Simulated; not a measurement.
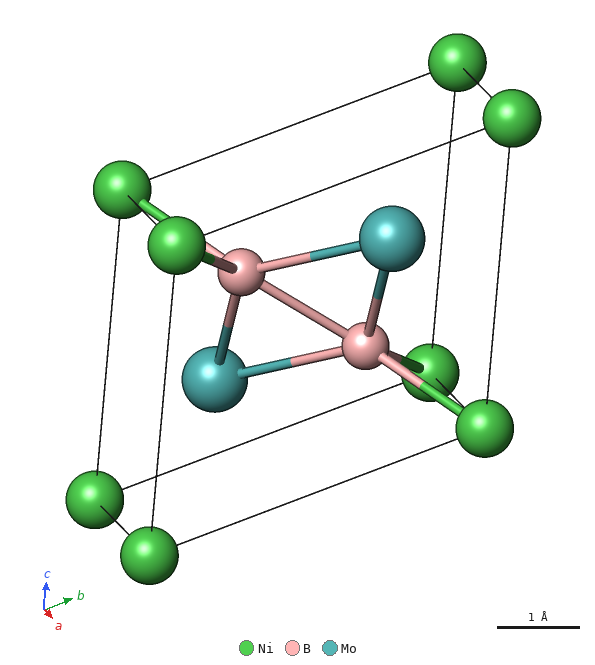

Ball-and-stick representation of a periodic structure, projected slightly off an axis. Atoms at the boundary of the cell (the run's own, in a reduced setting) (the box) are drawn once for each face, edge or corner they touch.

```yaml
crystal:
  lattice:
    - [-3.18943, 0.00000, 0.00000]
    - [-1.59471, -2.28360, 3.55647]
    - [-1.59471, 2.28360, 3.55647]
  atoms:
    - { symbol: Ni, position: [0.00000, 0.00000, 0.00000] }
    - { symbol: B, position: [0.50000, 0.29845, 0.70155] }
    - { symbol: B, position: [0.50000, 0.70155, 0.29845] }
    - { symbol: Mo, position: [0.19921, 0.30079, 0.30079] }
    - { symbol: Mo, position: [0.80079, 0.69921, 0.69921] }
```

Results below were computed with DFT PBE, scalar-relativistic, plane waves, PAW; the settings were 420 eV cutoff, k-points about 0.17 Å⁻¹ apart, Gaussian smearing of 0.1 eV, no spin polarisation (a spin-restricted run, not always the ground state).

Question: State the Bader charges by element.

Answer: Ni -0.26 e; B -0.65 e; Mo +0.78 e.

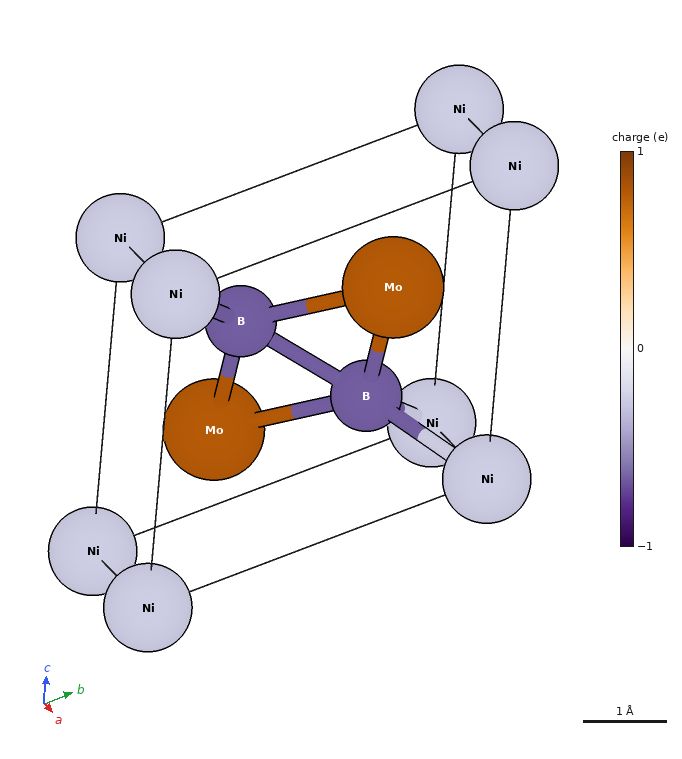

The atoms coloured by those charges.

Source of the structure: a structure as deposited in the Crystallography Open Database. Earlier steps of the study may have refined or changed the cell and positions. The program was used for an electronic-structure calculation on it.

Run time: the PBE single point behind this (5 atoms in its input) took 2.6 min of wall time on one thread (processor not recorded). The program was a development build.
